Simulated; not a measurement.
## RuN: geometry relaxation (part 1 of 2)

RuN (Fm-3m, 2 atoms in the cell), computed with DFT r2SCAN, scalar-relativistic, plane waves, PAW, spin-polarised.

The structure was made by swapping elements on the sites of another compound; it need not be a known phase. It belongs to a series of runs on one base structure; here: Hf -> Ru on all its sites, cell and atoms relaxed. Figures and captions count atoms from 1; the log counts them from 0 in places.

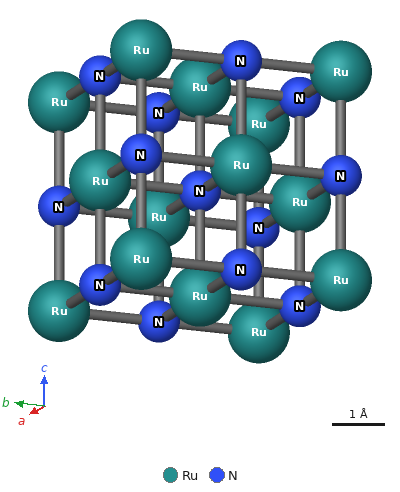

Figure 1. The starting structure (ball-and-stick view of the cell 4 times as large as that of the calculation, set on its symmetry axes, seen at an oblique angle).

### Input file
```yaml
crystal:
  lattice:
    - [0.0, 2.0835782978, 2.0835782978]
    - [2.0835782978, 0.0, 2.0835782978]
    - [2.0835782978, 2.0835782978, 0.0]
  atoms:
    - { symbol: Ru, position: [0.0, 0.0, 0.0], spin: 0.87 }
    - { symbol: "N", position: [0.5, 0.5, 0.5], spin: 0.23 }
basis:
  ecutwfc: 500
kpoints:
  mp_grid: { grid: [8, 8, 8] }
hamiltonian:
  xc: r2scan
scf:
  occupations: { method: gaussian, width: 0.1 }
output:
  forces: true
  stress: true
  eigenvalues: true
  populations: true
magnetization:
  spin_polarized: true
relax:
  adjacent_minimum: "off"
  f_tol: 0.05
  max_steps: 60
  cell: { stress_tol: 0.5 }
```

Run on 1 thread of Oxide Virtual Turin-like (Zen 5), 32 GiB of memory available, shared host.

Launch command:
```bash
dft run input.yaml --threads 1 --pin off --max-ram 2560MiB --backend cpu --events-out ev --progress --plain --runs-dir out
```

### Log
```
Engine: dft, x86_64-unknown-linux-gnu
Pseudopotentials: kind: paw
Pseudopotential: Ru, paw, valence charge 16, recommended cutoff 500 eV (meta_gga), Ru.paw
Pseudopotential: N, paw, valence charge 5, recommended cutoff 500 eV (meta_gga), N.paw
Functional definition: r2SCAN
  parameter k0 = 0.174
  parameter k1 = 0.065
  parameter a1 = 4.9479
  exchange = r2scan_x(k0 = k0, k1 = k1, a1 = a1)
  correlation = r2scan_c
Crystal: 2 atoms, lattice volume = 18.091 Å³
Basis set: ecut = 500 eV, 459 PW (Γ), exchange–correlation on 96×96×96 points (64 copies of the dense FFT grid, shifted against one another)
Bands: 16, of which v1, the nominal top of the filled ones, is band 11 counted from 1 (10 counted from 0)
Symmetry: 48 space group operations
Space group: Fm-3m (ITA 225), of the structure as read, at distance tolerance 2.6e-5 Å
Magnetic group: BNS 225.116 (UNI 1618), of the structure as read, at distance tolerance 2.6e-5 Å
k-points: 29 of 512
Non-local potential: Ru, projectors of the file, l = 0: 3, l = 1: 2, l = 2: 2, l = 3: 1
Non-local potential: N, projectors of the file, l = 0: 2, l = 1: 2, l = 2: 1
PAW form: soft (Blöchl's): semilocal exchange-correlation on the pseudo side does not see the compensation charge
PAW frozen core: Ru, regenerated for the run's functional (the file was generated under x = pbe(κ = 0.804, μ = 0.2195149727645171), c = pbe(β = 0.06672455060314922))
PAW frozen core: N, regenerated for the run's functional (the file was generated under x = pbe(κ = 0.804, μ = 0.2195149727645171), c = pbe(β = 0.06672455060314922))
PAW one-centre angular grid: Ru, 590 points (default); XC on 160 Gauss nodes
PAW one-centre angular grid: N, 302 points (default); XC on 160 Gauss nodes
Initial density: superposition of atomic densities (chi_scale 0.1, normalization cell, long waves kept (reshape's long-wave potential 0.00 eV rms))
Starting moments: Σ|m| = 1.1 μB on 2 of 2 sites
Initial wavefunctions: pseudopotential atomic-orbital guess
Functional: x = r2scan, c = r2scan; τ floored in thin density (d = 2e-4 eV/Å³)
iter 1 solved again at ethr=1.54e-3 eV; its pass at ethr=3.10e-3 eV (dr2=3.24e-1 eV) is discarded
SCF iter   1: F=—  HF=-6271.550604 eV  |F-HF|=—  |Δ(HF+E_count)|=         —  Δρ=5.18e-2 (↑5.18e-2 ↓3.93e-2)  dr2=6.99e-1  dr2_τ=3.25e-2  dr2_m=3.40e-2  M=0.866 μB ∫|m|=0.866 μB  β_m=1.00  ethr=1.54e-3  ⟨swp⟩=3.4  Hψ=7280  notcnv=0
Mixer restart at iter 1: flushing history
preconditioner: auto → none  [metal: Δε(μ)=0.020 eV  Ē_g=14.793 eV  σ=0.100 eV  W_gap=0.11  n_scr=8 (ndim 8)  ℏωp=31.5 eV  f_vac=0.000  D(μ)=2.95/eV (n_scr^D=58)  sad-step TF]
SCF iter   2: F=—  HF=-6271.577626 eV  |F-HF|=—  |Δ(HF+E_count)|=   2.70e-2  Δρ=3.31e-2 (↑3.31e-2 ↓2.53e-2)  dr2=1.67e-1  dr2_τ=6.10e-3  dr2_m=4.58e-3  M=0.870 μB ∫|m|=0.876 μB  β_m=1.00  ethr=1.54e-3  ⟨swp⟩=3.5  Hψ=2262  notcnv=0  defer=8  κ⁻¹=1.0e0(r=1)
SCF iter   3: F=—  HF=-6272.864276 eV  |F-HF|=—  |Δ(HF+E_count)|=         —  Δρ=3.30e-2 (↑3.30e-2 ↓2.66e-2)  dr2=2.32e-1  dr2_τ=7.99e-3  dr2_m=3.98e-2  M=1.178 μB ∫|m|=1.193 μB  β_m=1.00  ethr=7.94e-4  ⟨swp⟩=2.0  Hψ=1609  notcnv=0  defer=55
Mixer restart at iter 3: flushing history
SCF iter   4: F=—  HF=-6273.862536 eV  |F-HF|=—  |Δ(HF+E_count)|=   9.98e-1  Δρ=1.66e-2 (↑1.66e-2 ↓1.43e-2)  dr2=1.55e-1  dr2_τ=3.88e-3  dr2_m=5.79e-4  M=1.179 μB ∫|m|=1.193 μB  β_m=1.00  ethr=2.38e-4  ⟨swp⟩=3.1  Hψ=2111  notcnv=0  defer=56
SCF iter   5: F=—  HF=-6273.799790 eV  |F-HF|=—  |Δ(HF+E_count)|=   6.27e-2  Δρ=4.61e-3 (↑4.61e-3 ↓4.44e-3)  dr2=6.48e-3  dr2_τ=8.48e-4  dr2_m=2.11e-4  M=1.186 μB ∫|m|=1.198 μB  β_m=1.00  ethr=2.38e-4  ⟨swp⟩=2.7  Hψ=2070  notcnv=0  defer=61  κ⁻¹=1.0e0(r=1)
SCF iter   6: F=—  HF=-6273.803335 eV  |F-HF|=—  |Δ(HF+E_count)|=   3.55e-3  Δρ=2.92e-3 (↑2.47e-3 ↓2.92e-3)  dr2=2.21e-3  dr2_τ=4.07e-5  dr2_m=4.10e-5  M=1.188 μB ∫|m|=1.200 μB  β_m=1.00  ethr=3.08e-5  ⟨swp⟩=2.6  Hψ=1414  notcnv=0  defer=61  κ⁻¹=1.5e-2(r=2)
SCF iter   7: F=—  HF=-6273.808794 eV  |F-HF|=—  |Δ(HF+E_count)|=   5.46e-3  Δρ=1.90e-3 (↑1.85e-3 ↓1.90e-3)  dr2=1.04e-3  dr2_τ=1.52e-5  dr2_m=2.53e-6  M=1.189 μB ∫|m|=1.200 μB  β_m=1.00  ethr=1.05e-5  ⟨swp⟩=2.1  Hψ=1188  notcnv=0  defer=61  κ⁻¹=1.8e-3(r=3)
SCF iter   8: F=—  HF=-6273.813839 eV  |F-HF|=—  |Δ(HF+E_count)|=   5.05e-3  Δρ=6.42e-4 (↑6.42e-4 ↓5.27e-4)  dr2=5.27e-5  dr2_τ=2.31e-6  dr2_m=1.20e-5  M=1.190 μB ∫|m|=1.201 μB  β_m=1.00  ethr=4.96e-6  ⟨swp⟩=2.0  Hψ=1308  notcnv=0  defer=61  κ⁻¹=5.1e-5(r=4)
SCF iter   9: F=—  HF=-6273.814129 eV  |F-HF|=—  |Δ(HF+E_count)|=   2.90e-4  Δρ=1.44e-4 (↑1.19e-4 ↓1.44e-4)  dr2=3.73e-6  dr2_τ=1.02e-7  dr2_m=4.25e-7  M=1.191 μB ∫|m|=1.202 μB  β_m=1.00  ethr=2.51e-7  ⟨swp⟩=2.4  Hψ=1553  notcnv=0  defer=61  κ⁻¹=7.7e-6(r=5)
SCF iter  10: F=—  HF=-6273.814132 eV  |F-HF|=—  |Δ(HF+E_count)|=   2.83e-6  Δρ=8.52e-5 (↑5.90e-5 ↓8.52e-5)  dr2=1.00e-6  dr2_τ=4.81e-8  dr2_m=2.78e-7  M=1.191 μB ∫|m|=1.202 μB  β_m=1.00  ethr=1.78e-8  ⟨swp⟩=2.1  Hψ=1364  notcnv=0  defer=61  κ⁻¹=2.5e-6(r=6)
SCF iter  11: F=—  HF=-6273.814134 eV  |F-HF|=—  |Δ(HF+E_count)|=   2.02e-6  Δρ=4.49e-5 (↑3.24e-5 ↓4.49e-5)  dr2=2.35e-7  dr2_τ=1.34e-8  dr2_m=1.11e-7  M=1.191 μB ∫|m|=1.202 μB  β_m=1.00  ethr=4.77e-9  ⟨swp⟩=2.0  Hψ=1521  notcnv=0  defer=61  κ⁻¹=8.1e-7(r=7)
SCF iter  12: F=—  HF=-6273.814135 eV  |F-HF|=—  |Δ(HF+E_count)|=   1.75e-6  Δρ=7.29e-6 (↑5.40e-6 ↓7.29e-6)  dr2=4.04e-9  dr2_τ=5.46e-10  dr2_m=4.25e-9  M=1.191 μB ∫|m|=1.202 μB  β_m=1.00  ethr=1.12e-9  ⟨swp⟩=2.0  Hψ=1558  notcnv=0  defer=61  κ⁻¹=7.8e-8(r=8)
SCF iter  13: F=—  HF=-6273.814135 eV  |F-HF|=—  |Δ(HF+E_count)|=   5.31e-7  Δρ=1.71e-5 (↑1.47e-5 ↓1.71e-5)  dr2=1.27e-9  dr2_τ=4.42e-9  dr2_m=4.13e-8  M=1.191 μB ∫|m|=1.202 μB  β_m=1.00  ethr=1.92e-11  ⟨swp⟩=5.7  Hψ=3856  notcnv=0  κ⁻¹=1.2e-7(r=8)
SCF iter  14: F=—  HF=-6273.814135 eV  |F-HF|=—  |Δ(HF+E_count)|=   1.56e-7  Δρ=1.01e-5 (↑1.01e-5 ↓9.87e-6)  dr2=7.86e-10  dr2_τ=1.71e-9  dr2_m=1.61e-8  M=1.191 μB ∫|m|=1.202 μB  β_m=1.00  ethr=6.04e-12  ⟨swp⟩=3.2  Hψ=2447  notcnv=0  κ⁻¹=6.8e-8(r=8)
SCF iter  15: F=-6273.814135 eV  HF=-6273.814135 eV  |F-HF|=6.27e-10  |Δ(HF+E_count)|=   9.33e-8  Δρ=3.18e-6 (↑3.18e-6 ↓8.53e-7)  dr2=2.75e-9  dr2_τ=1.06e-10  dr2_m=3.64e-10  M=1.191 μB ∫|m|=1.202 μB  ethr=3.74e-12  ⟨swp⟩=5.0  Hψ=3615  notcnv=0
SCF 1 converged in 15 iterations: F = -6273.814135 eV  dr2 = 2.75e-9
  greatest PAW one-centre occupation: 1.000 electrons in one spin orbital (limit 2), on the Ru atom at site 0 (counted from 0), in its partial waves of l = 1
relax step   1: F+E_penalty+E_count = -6273.81413514 eV  Δ(F+E_penalty+E_count) = +0.000e0 eV  max|allowed force component| = 4.023e-29 eV/Å  Δτ_max = 0.0000 Å  P = +37.419 GPa  Ω = 18.091 Å³  (15 SCF iters, dr2 threshold 1.00e-7 eV, accepted)
Crystal: 2 atoms, lattice volume = 19.741 Å³
Basis set: ecut = 500 eV, 531 PW (Γ), exchange–correlation on 96×96×96 points (64 copies of the dense FFT grid, shifted against one another)
Initial density: handed on by an earlier stage of this run
Starting moments: Σ|m| = 1.1 μB on 2 of 2 sites; this step starts from the density that it was given
Initial wavefunctions: those handed on with the density
iter 1 solved again at ethr=1.01e-4 eV; its pass at ethr=3.10e-3 eV (dr2=2.11e-2 eV) is discarded
SCF iter   1: F=—  HF=-6273.750941 eV  |F-HF|=—  |Δ(HF+E_count)|=         —  Δρ=6.26e-3 (↑6.26e-3 ↓5.46e-3)  dr2=2.41e-2  dr2_τ=5.79e-2  dr2_m=4.01e-4  M=1.196 μB ∫|m|=1.212 μB  β_m=1.00  ethr=1.01e-4  ⟨swp⟩=2.0  Hψ=6506  notcnv=0
preconditioner: auto → none  [insulator: Δε(μ)=0.125 eV  Ē_g=13.838 eV  σ=0.100 eV  W_gap=0.54  n_scr=8 (ndim 8)  ℏωp=30.1 eV  f_vac=0.000  D(μ)=1.15/eV (n_scr^D=14)  ε∞_Penn≈5.7]
SCF iter   2: F=—  HF=-6273.952241 eV  |F-HF|=—  |Δ(HF+E_count)|=   2.01e-1  Δρ=3.49e-3 (↑3.49e-3 ↓3.16e-3)  dr2=5.33e-3  dr2_τ=4.05e-4  dr2_m=3.45e-5  M=1.199 μB ∫|m|=1.214 μB  β_m=1.00  ethr=1.01e-4  ⟨swp⟩=2.0  Hψ=1834  notcnv=0  κ⁻¹=1.0e0(r=1)
SCF iter   3: F=—  HF=-6273.976187 eV  |F-HF|=—  |Δ(HF+E_count)|=   2.39e-2  Δρ=2.23e-3 (↑2.23e-3 ↓2.03e-3)  dr2=1.94e-3  dr2_τ=6.24e-5  dr2_m=1.10e-5  M=1.199 μB ∫|m|=1.214 μB  β_m=1.00  ethr=2.54e-5  ⟨swp⟩=1.6  Hψ=1156  notcnv=0  κ⁻¹=1.6e-2(r=2)
SCF iter   4: F=—  HF=-6273.997795 eV  |F-HF|=—  |Δ(HF+E_count)|=   2.16e-2  Δρ=8.85e-4 (↑8.47e-4 ↓8.85e-4)  dr2=2.23e-4  dr2_τ=8.89e-6  dr2_m=3.78e-7  M=1.199 μB ∫|m|=1.214 μB  β_m=1.00  ethr=9.24e-6  ⟨swp⟩=2.1  Hψ=1325  notcnv=0  κ⁻¹=1.7e-3(r=3)
SCF iter   5: F=—  HF=-6274.002213 eV  |F-HF|=—  |Δ(HF+E_count)|=   4.42e-3  Δρ=4.68e-4 (↑4.24e-4 ↓4.68e-4)  dr2=4.32e-5  dr2_τ=1.53e-6  dr2_m=6.04e-7  M=1.199 μB ∫|m|=1.214 μB  β_m=1.00  ethr=1.06e-6  ⟨swp⟩=2.3  Hψ=1457  notcnv=0  defer=2  κ⁻¹=1.1e-4(r=4)
SCF iter   6: F=—  HF=-6274.002817 eV  |F-HF|=—  |Δ(HF+E_count)|=   6.04e-4  Δρ=1.27e-4 (↑1.05e-4 ↓1.27e-4)  dr2=4.43e-6  dr2_τ=2.21e-7  dr2_m=2.57e-7  M=1.199 μB ∫|m|=1.214 μB  β_m=1.00  ethr=2.06e-7  ⟨swp⟩=2.3  Hψ=1531  notcnv=0  defer=2  κ⁻¹=2.6e-5(r=5)
SCF iter   7: F=—  HF=-6274.002793 eV  |F-HF|=—  |Δ(HF+E_count)|=   2.38e-5  Δρ=8.51e-5 (↑7.76e-5 ↓8.51e-5)  dr2=1.15e-6  dr2_τ=1.13e-7  dr2_m=6.59e-8  M=1.199 μB ∫|m|=1.214 μB  β_m=1.00  ethr=2.11e-8  ⟨swp⟩=2.0  Hψ=1238  notcnv=0  defer=2  κ⁻¹=7.3e-6(r=6)
SCF iter   8: F=—  HF=-6274.002827 eV  |F-HF|=—  |Δ(HF+E_count)|=   3.39e-5  Δρ=2.80e-5 (↑2.80e-5 ↓2.33e-5)  dr2=5.77e-8  dr2_τ=9.67e-9  dr2_m=2.47e-8  M=1.199 μB ∫|m|=1.214 μB  β_m=1.00  ethr=5.49e-9  ⟨swp⟩=2.0  Hψ=1444  notcnv=0  defer=2  κ⁻¹=3.2e-7(r=7)
SCF iter   9: F=—  HF=-6274.002830 eV  |F-HF|=—  |Δ(HF+E_count)|=   2.93e-6  Δρ=1.73e-5 (↑1.73e-5 ↓1.21e-5)  dr2=3.01e-8  dr2_τ=2.88e-9  dr2_m=8.23e-9  M=1.199 μB ∫|m|=1.214 μB  β_m=1.00  ethr=2.75e-10  ⟨swp⟩=2.0  Hψ=1543  notcnv=0  defer=2  κ⁻¹=1.2e-7(r=8)
SCF iter  10: F=—  HF=-6274.002831 eV  |F-HF|=—  |Δ(HF+E_count)|=   1.03e-6  Δρ=6.59e-6 (↑6.59e-6 ↓5.44e-6)  dr2=1.35e-8  dr2_τ=2.32e-10  dr2_m=4.73e-10  M=1.199 μB ∫|m|=1.214 μB  β_m=1.00  ethr=1.43e-10  ⟨swp⟩=2.0  Hψ=1550  notcnv=0  defer=2  κ⁻¹=1.4e-6(r=8)
SCF iter  11: F=-6274.002831 eV  HF=-6274.002831 eV  |F-HF|=1.11e-8  |Δ(HF+E_count)|=   5.33e-8  Δρ=8.78e-6 (↑2.51e-6 ↓8.78e-6)  dr2=2.21e-8  dr2_τ=5.62e-10  dr2_m=2.52e-9  M=1.199 μB ∫|m|=1.214 μB  ethr=6.44e-11  ⟨swp⟩=2.3  Hψ=2924  notcnv=0
SCF 2 converged in 11 iterations: F = -6274.002831 eV  dr2 = 2.21e-8
  greatest PAW one-centre occupation: 0.999 electrons in one spin orbital (limit 2), on the Ru atom at site 0 (counted from 0), in its partial waves of l = 1
relax step   2: F+E_penalty+E_count = -6274.00283080 eV  Δ(F+E_penalty+E_count) = -1.887e-1 eV  max|allowed force component| = 3.418e-29 eV/Å  Δτ_max = 0.0000 Å  P = +2.249 GPa  Ω = 19.741 Å³  energy of the carried Pulay correction = -1.578e-3 eV  (11 SCF iters, dr2 threshold 2.00e-7 eV, accepted)
Crystal: 2 atoms, lattice volume = 19.856 Å³
iter 1 solved again at ethr=1.15e-6 eV; its pass at ethr=3.10e-3 eV (dr2=2.41e-4 eV) is discarded
SCF iter   1: F=—  HF=-6274.002350 eV  |F-HF|=—  |Δ(HF+E_count)|=         —  Δρ=3.28e-4 (↑3.28e-4 ↓2.55e-4)  dr2=2.58e-5  dr2_τ=2.37e-4  dr2_m=1.67e-6  M=1.199 μB ∫|m|=1.215 μB  β_m=1.00  ethr=1.15e-6  ⟨swp⟩=2.0  Hψ=5355  notcnv=0
preconditioner: auto → none  [insulator: Δε(μ)=0.129 eV  Ē_g=13.818 eV  σ=0.100 eV  W_gap=0.55  n_scr=8 (ndim 8)  ℏωp=30.0 eV  f_vac=0.000  D(μ)=1.16/eV (n_scr^D=14)  ε∞_Penn≈5.7]
SCF iter   2: F=—  HF=-6274.003282 eV  |F-HF|=—  |Δ(HF+E_count)|=   9.32e-4  Δρ=4.97e-4 (↑3.98e-4 ↓4.97e-4)  dr2=1.72e-4  dr2_τ=3.23e-6  dr2_m=1.35e-6  M=1.199 μB ∫|m|=1.214 μB  β_m=1.00  ethr=1.23e-7  ⟨swp⟩=3.0  Hψ=1813  notcnv=0  κ⁻¹=1.0e0(r=1)
SCF iter   3: F=—  HF=-6274.003340 eV  |F-HF|=—  |Δ(HF+E_count)|=   5.76e-5  Δρ=3.60e-4 (↑3.02e-4 ↓3.60e-4)  dr2=9.10e-5  dr2_τ=1.13e-6  dr2_m=5.67e-7  M=1.199 μB ∫|m|=1.214 μB  β_m=1.00  ethr=1.23e-7  ⟨swp⟩=2.3  Hψ=1248  notcnv=0  κ⁻¹=3.1e-2(r=2)
SCF iter   4: F=—  HF=-6274.003541 eV  |F-HF|=—  |Δ(HF+E_count)|=   2.01e-4  Δρ=1.09e-4 (↑9.76e-5 ↓1.09e-4)  dr2=3.30e-6  dr2_τ=1.52e-7  dr2_m=7.13e-8  M=1.199 μB ∫|m|=1.214 μB  β_m=1.00  ethr=1.23e-7  ⟨swp⟩=2.1  Hψ=1410  notcnv=0  κ⁻¹=9.1e-4(r=3)
SCF iter   5: F=—  HF=-6274.003593 eV  |F-HF|=—  |Δ(HF+E_count)|=   5.16e-5  Δρ=7.13e-5 (↑6.33e-5 ↓7.13e-5)  dr2=1.53e-6  dr2_τ=5.52e-8  dr2_m=3.82e-8  M=1.199 μB ∫|m|=1.214 μB  β_m=1.00  ethr=1.57e-8  ⟨swp⟩=2.8  Hψ=1551  notcnv=0  κ⁻¹=5.5e-4(r=4)
SCF iter   6: F=—  HF=-6274.003643 eV  |F-HF|=—  |Δ(HF+E_count)|=   5.05e-5  Δρ=2.94e-5 (↑2.71e-5 ↓2.94e-5)  dr2=3.88e-7  dr2_τ=6.59e-9  dr2_m=5.44e-9  M=1.199 μB ∫|m|=1.214 μB  β_m=1.00  ethr=7.27e-9  ⟨swp⟩=2.0  Hψ=1531  notcnv=0  κ⁻¹=3.1e-5(r=5)
SCF iter   7: F=—  HF=-6274.003653 eV  |F-HF|=—  |Δ(HF+E_count)|=   9.67e-6  Δρ=1.54e-5 (↑1.46e-5 ↓1.54e-5)  dr2=1.73e-7  dr2_τ=3.42e-9  dr2_m=2.08e-9  M=1.199 μB ∫|m|=1.215 μB  β_m=1.00  ethr=1.85e-9  ⟨swp⟩=2.0  Hψ=1495  notcnv=0  κ⁻¹=1.3e-5(r=6)
SCF iter   8: F=—  HF=-6274.003656 eV  |F-HF|=—  |Δ(HF+E_count)|=   2.77e-6  Δρ=7.28e-6 (↑7.28e-6 ↓6.28e-6)  dr2=1.54e-8  dr2_τ=3.37e-10  dr2_m=1.23e-9  M=1.199 μB ∫|m|=1.215 μB  β_m=1.00  ethr=8.24e-10  ⟨swp⟩=2.0  Hψ=1525  notcnv=0  κ⁻¹=9.8e-6(r=7)
SCF iter   9: F=—  HF=-6274.003656 eV  |F-HF|=—  |Δ(HF+E_count)|=   5.83e-7  Δρ=4.39e-6 (↑3.86e-6 ↓4.39e-6)  dr2=6.91e-9  dr2_τ=1.37e-10  dr2_m=1.75e-10  M=1.199 μB ∫|m|=1.215 μB  β_m=1.00  ethr=7.33e-11  ⟨swp⟩=2.0  Hψ=1550  notcnv=0  κ⁻¹=2.3e-6(r=8)
SCF iter  10: F=—  HF=-6274.003657 eV  |F-HF|=—  |Δ(HF+E_count)|=   1.53e-7  Δρ=3.30e-6 (↑2.12e-6 ↓3.30e-6)  dr2=1.84e-9  dr2_τ=7.62e-11  dr2_m=3.92e-10  M=1.199 μB ∫|m|=1.215 μB  β_m=1.00  ethr=3.29e-11  ⟨swp⟩=2.0  Hψ=1500  notcnv=0  κ⁻¹=1.1e-6(r=8)
SCF iter  11: F=-6274.003657 eV  HF=-6274.003657 eV  |F-HF|=1.20e-8  |Δ(HF+E_count)|=   9.47e-8  Δρ=4.35e-6 (↑3.44e-6 ↓4.35e-6)  dr2=1.44e-8  dr2_τ=2.79e-10  dr2_m=6.61e-11  M=1.199 μB ∫|m|=1.215 μB  ethr=8.74e-12  ⟨swp⟩=1.0  Hψ=2820  notcnv=0
SCF 3 converged in 11 iterations: F = -6274.003657 eV  dr2 = 1.44e-8
```

The r2SCAN cell relaxation behind this (2 atoms in its input) took 8.3 s of wall time on one thread of virtual AMD Turin (Zen 5). The machine was shared with other jobs. The program was a development build.
